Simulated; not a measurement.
# Co: what the fields show

Input

```
crystal:
  lattice:
    - [-2.4552110672, 0.0, 0.0]
    - [-1.2276055336, -2.1262751559, 0.0]
    - [0.0, 0.0, 16.9296817872]
  atoms:
    - { symbol: Co, position: [0.0, 1.0, 0.4116578132], spin: 1.81 }
    - { symbol: Co, position: [0.0, 1.0, 0.8821238853], spin: 1.81 }
    - { symbol: Co, position: [0.3333333333, 0.3333333333, 0.058808259], spin: 1.83 }
    - { symbol: Co, position: [0.3333333333, 0.3333333333, 0.5292743312], spin: 1.83 }
    - { symbol: Co, position: [0.0, 1.0, 0.1764247771], spin: 1.81 }
    - { symbol: Co, position: [0.0, 1.0, 0.6468908492], spin: 1.81 }
    - { symbol: Co, position: [0.6666666667, 0.6666666667, 0.2940412951], spin: 1.83 }
    - { symbol: Co, position: [0.6666666667, 0.6666666667, 0.7645073673], spin: 1.83 }
basis:
  ecutwfc: 420
kpoints:
  mp_grid: { grid: [22, 22, 3] }
hamiltonian:
  xc: pbesol
scf:
  occupations: { method: gaussian, width: 0.15 }
output:
  forces: true
  stress: true
  eigenvalues: true
  populations: true
  write_density: true
  write_potential: true
  elf: true
  volumetric_format: npy
magnetization:
  spin_polarized: true
```

Command:

```sh
dft run input.yaml --threads 2 --pin off --max-ram 5120MiB --backend cpu --events-out ev --progress --plain --runs-dir out
```

Below, planes, directions and counts refer to the conventional cell (a = 2.46 Å, b = 2.46 Å, c = 16.93 Å, α = 90.00°, β = 90.00°, γ = 120.00°).

Space group P3m1; a cell that goes back to a database of computed crystals (as listed there, or changed since), not necessarily the ambient phase; not relaxed (largest force 0.6 eV/Å); computed pressure about −4 GPa in this cell; spin-polarised.

These are results of an electronic-structure code, DFT PBEsol, scalar-relativistic, plane waves, PAW, not measurements.

The density is the valence pseudo-density of a PAW calculation; it isn't the true density close to the nuclei.

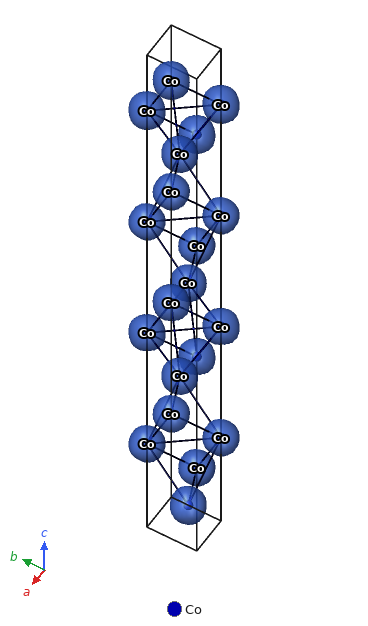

Figure 1. Isosurfaces of the magnetisation density (up minus down) at +0.4 (blue) and −0.4 e/Å³ (red), seen at an oblique angle. Sticks mark near contacts.

Question: Describe the spin distribution.

Answer: The largest spin moments sit on Co: +1.7 μB (×8) in one cell of 8 atoms: parallel moments (a ferromagnetic arrangement) in this solution. The cell of the calculation (8 atoms) carries 13.1 μB of net spin moment. Only one sign reaches the isovalue.

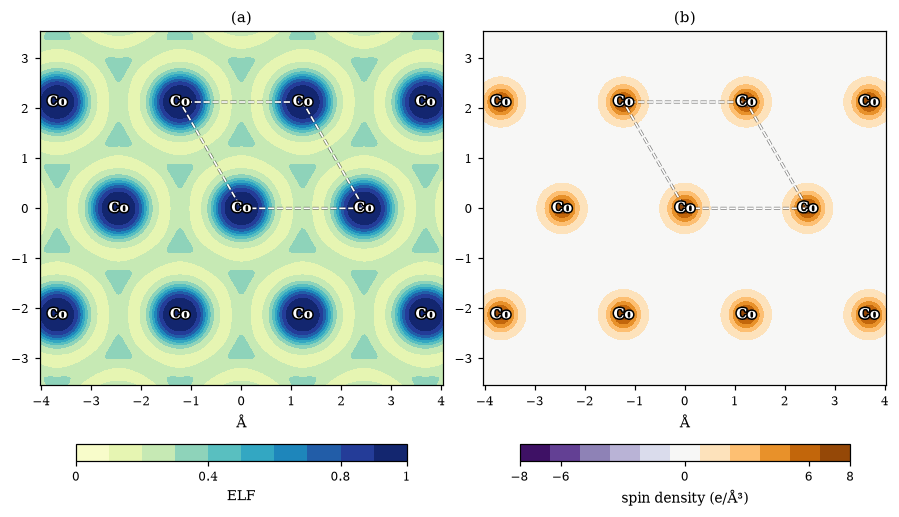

Figure 2. (a) ELF; (b) spin density on the (001) plane of the conventional cell.

Question: Describe what can be read from this map.

Answer:
- Atoms in the plane: Co.
- Co–Co (2.46 Å): the ELF is about 0.25 at the midpoint: no shared electron pair shows on this line.
- The features right at Co lie inside the PAW spheres, where the map follows smoothed inner orbitals and isn't to be read closely.

Question: Metal or insulator at this level of theory?

Answer: It is gapless in this calculation (a metal or semimetal).

Time and hardware: the PBEsol single point behind this (8 atoms in its input) needed 5.7 min (wall time) on 2 threads of Arm Neoverse V1, with a peak memory of 1.8 GiB. The host was shared, and the program was a development build.
